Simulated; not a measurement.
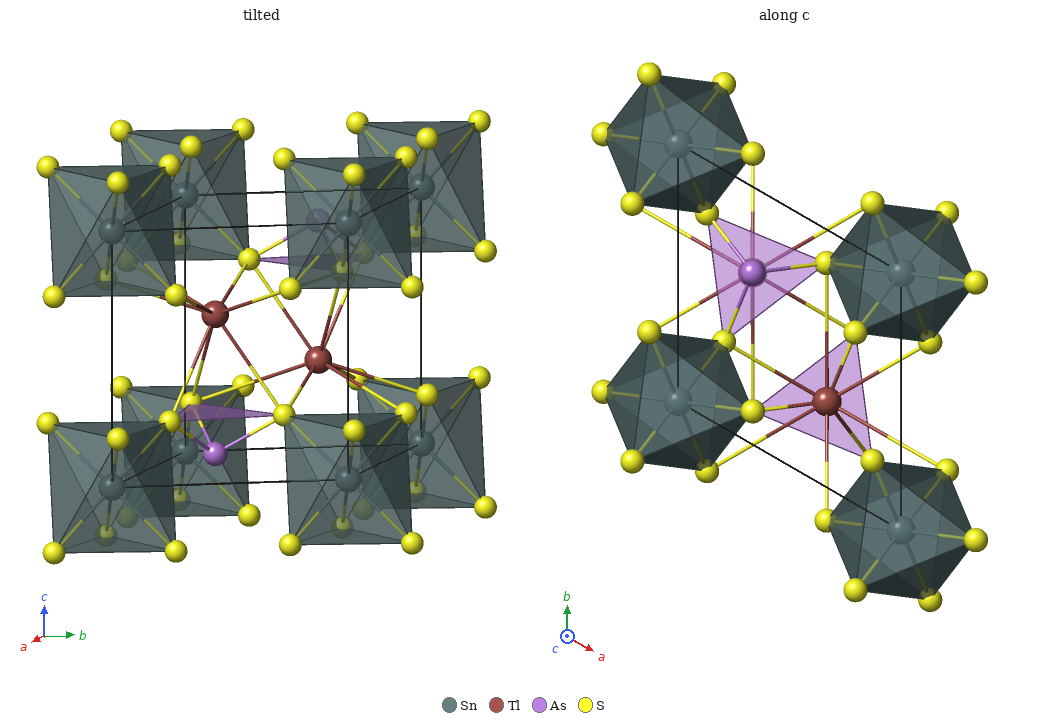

Drawn in the polyhedral manner and seen slightly off an axis and along the c axis. The outline marks the conventional unit cell. A few atoms beyond the faces are included.

- The formula is Tl₂SnAs₂S₆.
- It belongs to space group P-3 (No. 147) and has a primitive hexagonal lattice.
- It has 11 atoms to the cell (2 Tl, 1 Sn, 2 As, 6 S).
- Neighbours within bonding distance: Tl 9, Sn 6, As 3 and S 5.

Shown is a structure as deposited in the Crystallography Open Database, scaled to 103.8 % of the listed volume, as it stood before any relaxation. A calculation with the program used it as input.

Cost: the run behind this (11 atoms in its input) took 3.6 min on one thread (processor not recorded). The program was a development build.
